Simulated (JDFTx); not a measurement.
**Energy of MgB$_{2}$ along an even scaling of the cell**

System: MgB$_{2}$ (P6/mmm, 3 atoms in the cell).
Method: Kohn-Sham DFT of a periodic cell, PBEsol, PseudoDojo-SR-PBEsol-0.4.1-standard, no spin polarisation (JDFTx 1.7.0 (patched build)).

The 7 runs differ only in the geometry, by an even scaling of the cell at fixed fractional positions. The structure derives from an entry of the Crystallography Open Database.

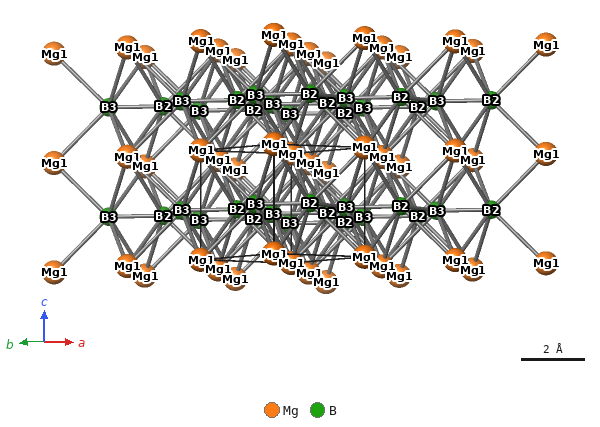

Figure 1. The structure of run 4 (ball-and-stick view of the cell of the calculation, repeated 3 × 3 × 2, seen at an oblique angle; atoms are numbered from 1 in the order of the input). An atom can appear more than once, as a periodic image.

### Input of run 4
```
lattice \
    5.8298050945    -2.9149025472     0.0000000000 \
    0.0000000000     5.0487593110     0.0000000000 \
    0.0000000000     0.0000000000     6.6575051371
coords-type Lattice
ion Mg     0.0000000000     0.0000000000     0.0000000000 1
ion B      0.6666666667     0.3333333333     0.5000000000 1
ion B      0.3333333333     0.6666666667     0.5000000000 1

ion-species pseudo/Mg.upf
ion-species pseudo/B.upf
elec-cutoff 42 336
elec-ex-corr gga-PBEsol
kpoint-folding 10 10 8
elec-smearing Fermi 0.0018374661
elec-n-bands 14
electronic-SCF nIterations 100 energyDiffThreshold 1e-09
electronic-minimize nIterations 30 energyDiffThreshold 1e-7
forces-output-coords Cartesian

dump-name run.$VAR
dump End Ecomponents EigStats BandEigs Kpoints Forces Stress
```

Command:
```bash
jdftx -c 1 -i MgB2.in -o MgB2.out
```

Lattice vectors (Å) and fractional positions of run 4:
```
   3.085000    0.000000    0.000000
  -1.542500    2.671688    0.000000
   0.000000    0.000000    3.523000
Mg  0.000000  0.000000  0.000000
B   0.666667  0.333333  0.500000
B   0.333333  0.666667  0.500000
```

Run 5 differs from it as follows:
```diff
-    5.8298050945    -2.9149025472     0.0000000000 \
-    0.0000000000     5.0487593110     0.0000000000 \
-    0.0000000000     0.0000000000     6.6575051371
+    5.8684142004    -2.9342071002     0.0000000000 \
+    0.0000000000     5.0821957775     0.0000000000 \
+    0.0000000000     0.0000000000     6.7015958600
```

### Results, with one run withheld

| run | volume per atom (Å³) | free energy per atom, from the lowest run given (meV) | pressure (GPa) |
| --- | --- | --- | --- |
| 1 | 9.098 | 9.28 | 7.44 |
| 2 | 9.292 | 2.51 | 3.76 |
| 3 | 9.485 | 0.00 | 0.40 |
| 4 | 9.679 | 1.36 | −2.65 |
| 5 | 9.873 | ? | ? |
| 6 | 10.066 | 14.33 | −7.97 |
| 7 | 10.260 | 25.35 | −10.28 |

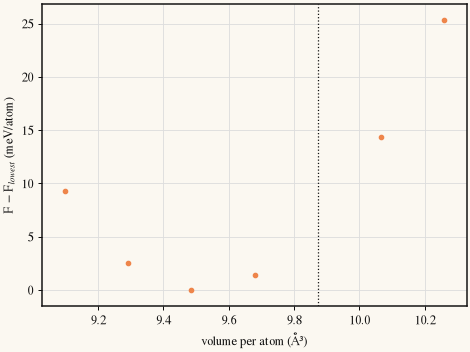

Figure 2. Free energy per atom of the runs given; the dotted line marks run 5.

What should run 5 give?

A cubic polynomial in V^(−2/3) (the Birch–Murnaghan form), fitted to the 6 runs given, misses them by at most 0.01 meV per atom. With x = V^(−2/3) − 0.22089 Å⁻², it reads F = 0.70181 − 784.68 x + 2.0987e+05 x² − 1.6262e+05 x³ (meV per atom). At run 5 it gives 6.26 meV per atom, and the run itself gives 6.24. The slope of the fit gives a pressure −dF/dV of −5.41 GPa there, and the run prints −5.44 GPa. The fit has its minimum at 9.511 Å³ per atom, where V d²F/dV² gives 155 GPa. Cell shape and fractional positions are held, so this is the stiffness under even scaling; the relaxed bulk modulus wasn't computed.

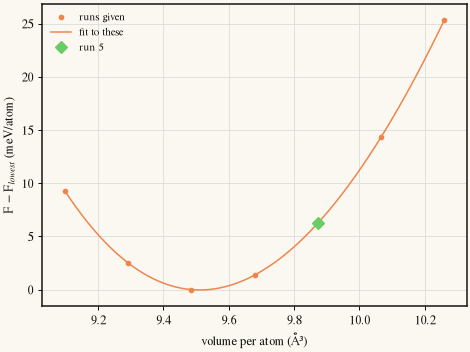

Figure 3. The fit and the withheld run.

### Some lines of the output (run 5)
```
[...]
unit cell volume = 199.871
     Etot =      -65.0085456718957602
        F =      -65.0087753545649321
	HOMO-LUMO gap: +0.001083
	Optical gap  : +0.013482 at state 9 ( [ +0.000000 +0.100000 +0.500000 ] spin 0 )
```

Time and hardware: 7 timed runs behind this (PBEsol equation of state; inputs of 3 atoms) needed 36 to 42 s of wall time each (median 40 s), on one thread of Intel Xeon 6975P-C (Granite Rapids). The hosts were shared with other jobs, which can slow a run.
